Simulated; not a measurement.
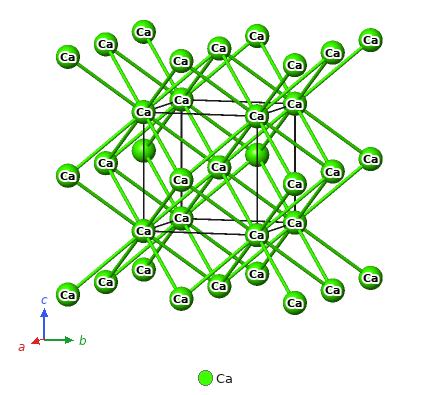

Drawn in the ball-and-stick manner and seen slightly off an axis. Atoms at the boundary of the conventional unit cell (the box) are drawn once for each face, edge or corner they touch. Outside the box, the atoms bonded to those within are drawn.

Ca, body-centred cubic (W type), space group Im-3m (No. 229), a = 4.381 Å, b = 4.381 Å, c = 4.381 Å, α = 90.00°, β = 90.00°, γ = 90.00°. The structure comes from a measured structure from the Crystallography Open Database. Earlier steps of the study may have refined or changed the cell and positions. The program was used for an electronic-structure calculation on it.

This one geometry was computed with an electronic-structure code (DFT, plane waves, PAW) at three levels of theory: PBE, r2SCAN and PBEsol.

How does the band gap change with the level of theory?

Answer. All levels give a metal.

Collect the results in a table.

Answer.
| level | cutoff (eV) | k-mesh of the run's cell | gap (eV) | pressure (GPa) |
| --- | --- | --- | --- | --- |
| PBE | 420 | 14×14×14 | metal | 0.0 |
| r2SCAN | 500 | 14×14×14 | metal | 0.6 |
| PBEsol | 420 | 14×14×14 | metal | -0.6 |

Gaps are taken on the k-mesh or band path of each run.

Wall times: PBE single point, 8.9 s; PBEsol single point, 9.2 s; r2SCAN single point, 39 s. They ran on one thread of Arm Neoverse V2. Launch command: `dft run input.yaml --threads 1 --pin off --max-ram 2560MiB --backend cpu --events-out ev --progress --plain --runs-dir out`. This isn't a like-for-like benchmark. The hosts were shared with other jobs. The program was a development build.
